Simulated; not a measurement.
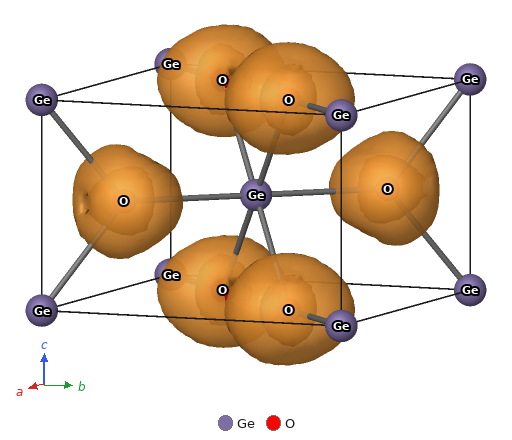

Figure 1: GeO2. Isosurface of the ELF at 0.75 (orange), seen slightly off an axis. Only the valence region is drawn (cores and ρ < 0.01 e/Å³ removed). Sticks mark near contacts.

Space group P4₂/mnm; not relaxed (largest force 0.4 eV/Å); computed pressure about 20 GPa in this cell.

Computed with an electronic-structure code Kohn-Sham DFT of a periodic cell, RPBE, built-in PAW.

In a PAW calculation such maps are meaningful between the atoms, not at the nuclei.

```
Ge O
1.0
     4.39500    0.00000    0.00000
     0.00000    4.39500    0.00000
     0.00000    0.00000    2.86000
Ge O
2 4
Cartesian
  2.1975 2.1975 1.4300
  0.0000 0.0000 0.0000
  3.5468 0.8482 1.4300
  3.0457 3.0457 0.0000
  0.8482 3.5468 1.4300
  1.3493 1.3493 0.0000
```

Identify the bonds, lone pairs and shells in this picture.

At this value the surface marks out four regions wrapped around O (the valence shell of each), counted in one cell of 6 atoms. Any copies at cell faces, edges or corners count once.

Values along the shortest contacts:
Ge–O (1.87 Å): the ELF peaks at about 0.80 in the valence shell of O, 0.6 Å from its nucleus, and is about 0.45 at the midpoint. Ge–O (1.91 Å): the ELF peaks at about 0.85 in the valence shell of O, 0.6 Å from its nucleus, and is about 0.45 at the midpoint.

Does the calculation give a band gap?

It is gapped, with a Kohn–Sham gap of 2.1 eV on the k-point mesh (the band edges may lie off the mesh, which would make the gap smaller).

Timing: the RPBE single point behind this (6 atoms in its input) took 2.6 s on 2 threads of Arm Neoverse V2, with a peak memory of 0.36 GiB. Launch command: `dft run input.yaml --threads 2 --pin off --max-ram 5120MiB --backend cpu --events-out ev --progress --plain --runs-dir out`. The host was shared, and the program was a development build.
